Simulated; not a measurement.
The structure in question:

```
Al Cu
1.0
     2.80298    0.00000    0.00000
     0.00000    2.80298    0.00000
     0.00000    0.00000    7.67580
Al Cu
3 1
Direct
  0.00000 0.00000 0.50000
  0.50000 0.50000 0.22278
  0.50000 0.50000 0.77722
  0.00000 0.00000 0.00000
```

Q: Summarise the structure in words.

A: Formula: Al₃Cu. The lattice is primitive tetragonal and the space group P4/mmm (No. 123). In the cell are 3 Al, 1 Cu, which makes 1 formula unit. Counting atoms within bonding range gives coordination numbers of Al 12 and Cu 12.

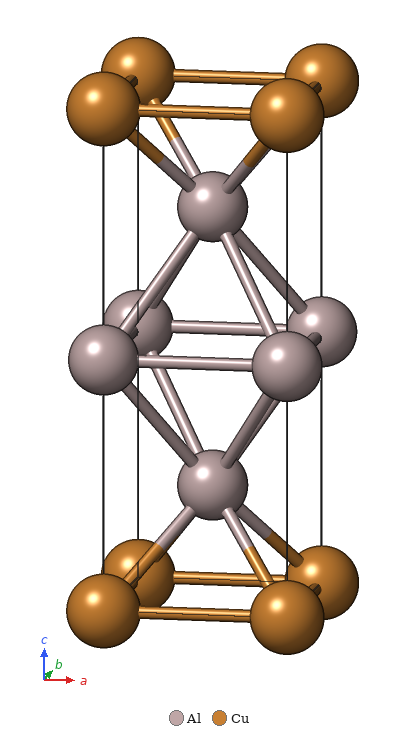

The structure above is drawn in ball-and-stick style and viewed slightly off an axis. The conventional unit cell is drawn as a box. Colours: aluminium light grey, copper orange.

Origin of the cell: a structure listed in the Materials Project. Earlier steps of the study may have refined or changed the cell and positions. It went into a calculation with the program.

Timing: a run of the PBE single point behind this (4 atoms in its input) took 6.7 s of wall time on one thread of Intel Xeon 6975P-C (Granite Rapids), with a peak memory of 0.53 GiB. The host was shared with other jobs. The program was a development build.
